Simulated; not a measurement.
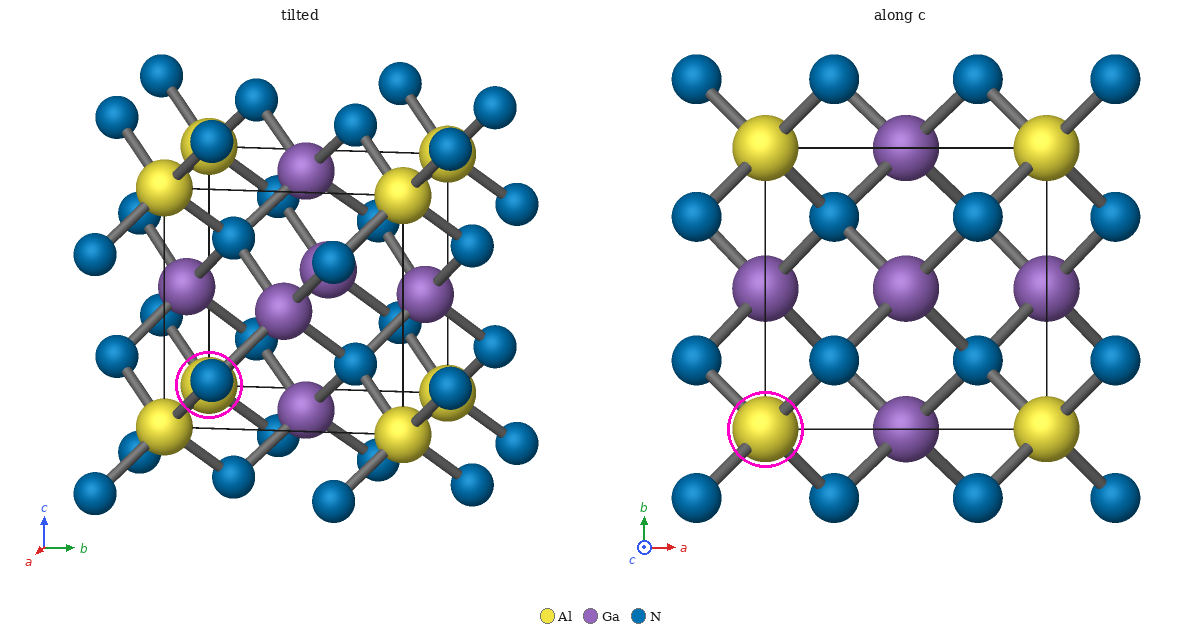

The image is a ball-and-stick drawing of a crystal, viewed slightly off an axis and along the c axis. The parallelepiped is the conventional unit cell. The bonded neighbours beyond the faces are included.

The bonds drawn are Al–N up to 2.43 Å, Ga–N up to 2.50 Å (cut-off distances).

The composition is AlGa$_{3}$N$_{4}$.

Q: Which atoms are bonded to Ga?

A: Four N in a tetrahedral arrangement.

Q: In how many dimensions do the bonds extend?

A: The bonds build a three-dimensional framework.

The initial geometry was a structure listed in the Materials Project. The cell was then strained or its atoms displaced on purpose. The atoms were relaxed in a fixed cell with DFT r2SCAN, scalar-relativistic, plane waves, PAW.

At this level of theory the run's own cell isn't at rest (stretched, at -10 GPa), so its distances can differ from those at equilibrium, the more so the softer the solid.

Timing: the r2SCAN relaxation behind this (8 atoms in its input) took 32 s on 2 threads of Intel Xeon at 2.5 GHz (Skylake/Cascade Lake), with a peak memory of 0.57 GiB. The host was shared, and the program was a development build.
